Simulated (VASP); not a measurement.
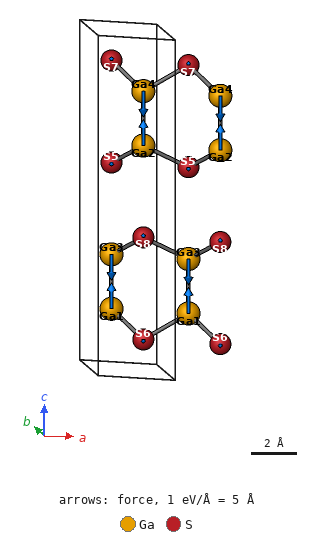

Starting geometry of crystalline GaS (set up in P6_3/mmc) with the computed forces as blue arrows. A ball-and-stick model of the cell of the calculation, repeated 2 × 1 × 1 with one cell outlined, seen slightly off an axis.

The run lets cell and atoms move.

All numbers below come from VASP 6.6.1, Kohn-Sham DFT of a periodic cell, PBE, VASP PAW PBE potentials, recommended.

The input:
```
PREC = Accurate
ENCUT = 600
EDIFF = 1E-6
ISMEAR = 0
SIGMA = 0.03
LREAL = F
LASPH = T
NELM = 80
ALGO = Normal
ISIF = 3
LWAVE = F
LCHARG = F
GGA = PE
IBRION = 2
NSW = 90
EDIFFG = -0.01
KPAR = 2
```

Launched with:
```bash
cat potpaw_PBE.64/Ga_d/POTCAR potpaw_PBE.64/S/POTCAR > POTCAR
mpirun -np 2 vasp_std > vasp.out
```

Question: What follows when this structure is relaxed?

Answer: It isn't relaxed: the largest force vector, on Ga atoms, is 0.24 eV/Å. The final displacements follow the starting forces only in part (cosine between the two patterns 0.33). After 26 geometry steps the energy has fallen by 15.6 meV per atom. The largest force component goes from 0.24 to 0.0078 eV/Å. The pressure goes from 2.11 to 0.04 GPa. The largest moves relative to the cell, 0.25 Å, are those of S5, S6, S7 and S8. S7 goes along −c. Largest moves by element: S 0.25 Å, Ga 0.14 Å. Cell: a = b 3.585 → 3.628 Å (+1.2 %), c 15.500 → 17.164 Å (+10.7 %). Volume +13.4 %. Near-neighbour distances that change, for instance: Ga1–S6 2.337 → 2.359 Å, Ga1–Ga3 2.480 → 2.471 Å. The space group stays P6_3/mmc (No. 194). The volume changes by over a tenth within one run on a fixed set of plane waves, so the end point should be relaxed again from the new cell.

Limits of the set-up: without a dispersion correction the spacing of layers or molecules that only dispersion holds together is unreliable.

Time and hardware: the PBE cell relaxation behind this (8 atoms in its input) needed 22 min on 2 MPI ranks of AMD EPYC 9R45 (Zen 5). The host was shared with other jobs, which can slow a run.
